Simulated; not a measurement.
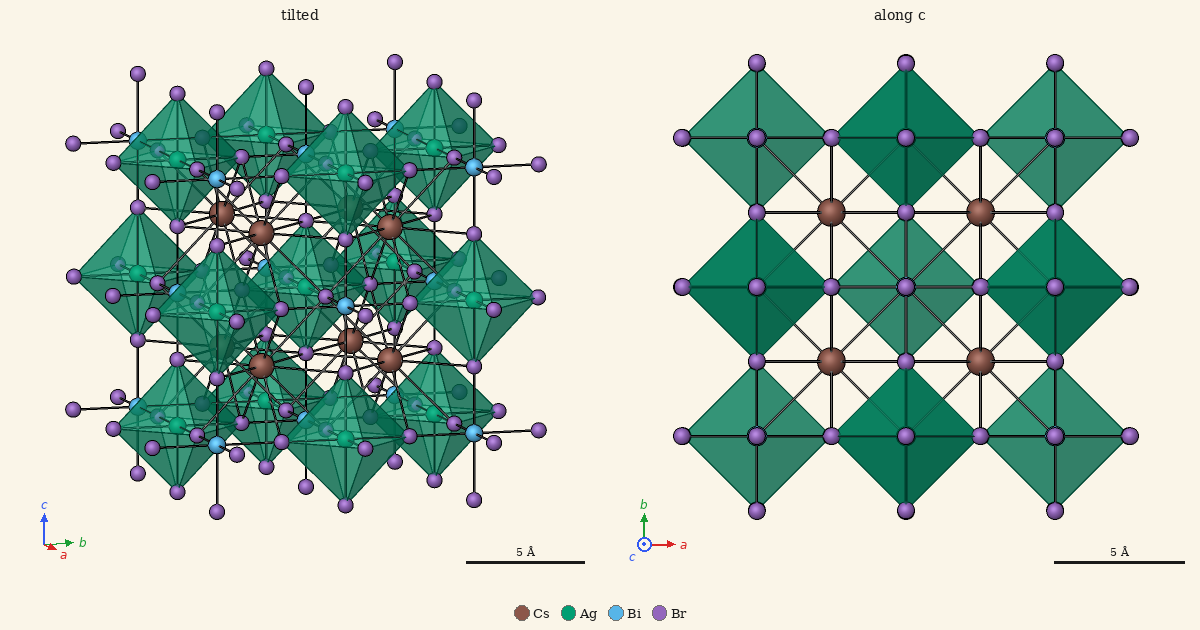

Polyhedral representation of a periodic structure, projected slightly off an axis and along the c axis. The conventional unit cell is outlined; an atom on or near a face, edge or corner is repeated at each equivalent position. Some atoms of the next cells are drawn as well.

Cs$_{2}$AgBiBr$_{6}$, double perovskite (elpasolite, K₂NaAlF₆ type), space group Fm-3m (No. 225), a = 11.484 Å, b = 11.484 Å, c = 11.484 Å, α = 90.00°, β = 90.00°, γ = 90.00°. The structure was taken from a measured structure from the Crystallography Open Database. Earlier steps of the study may have refined or changed the cell and positions. It was run through an electronic-structure code as a DFT input.

This one geometry was computed with an electronic-structure code (DFT, plane waves, PAW) at four levels of theory: PBE, LDA, PBE with spin-orbit coupling and r2SCAN.

Question: Which level gives the highest pressure at this volume, and what does that say about its equilibrium volume?

Answer: Highest: PBE (0.0 GPa) and PBE with spin-orbit coupling (0.1 GPa), which points to the largest equilibrium volume. Lowest, with the smallest volume: LDA (-2.9 GPa). Levels within 0.5 GPa of each other can't be told apart.

Question: How does the band gap change with the level of theory?

Answer: PBE with spin-orbit coupling: a gap of 1.09 eV, indirect; LDA: a gap of 1.16 eV, indirect; PBE: a gap of 1.33 eV, indirect; r2SCAN: a gap of 1.72 eV, indirect.

Question: Collect the results in a table.

Answer:
| level | cutoff (eV) | k-mesh of the run's cell | gap (eV) | pressure (GPa) |
| --- | --- | --- | --- | --- |
| PBE | 420 | 4×4×4 | 1.33 | 0.0 |
| LDA | 420 | 4×4×4 | 1.16 | -2.9 |
| PBE with spin-orbit coupling | 420 | 4×4×4 | 1.09 | 0.1 |
| r2SCAN | 500 | 4×4×4 | 1.72 | -0.9 |

Gaps are taken on the k-mesh, the band path or extra points of each run.

Wall times with 10 atoms in the input: LDA single point, 69 s; PBE single point, 71 s; r2SCAN single point, 1.8 min; PBE single point with spin-orbit coupling, 6.1 min. They ran on 2 threads of Arm Neoverse V2. Launch command: `dft run input.yaml --threads 2 --pin off --max-ram 5120MiB --backend cpu --events-out ev --progress --plain --runs-dir out`. Each time covers all that its run computed. The hosts were shared, so the times are rough. The program was a development build.
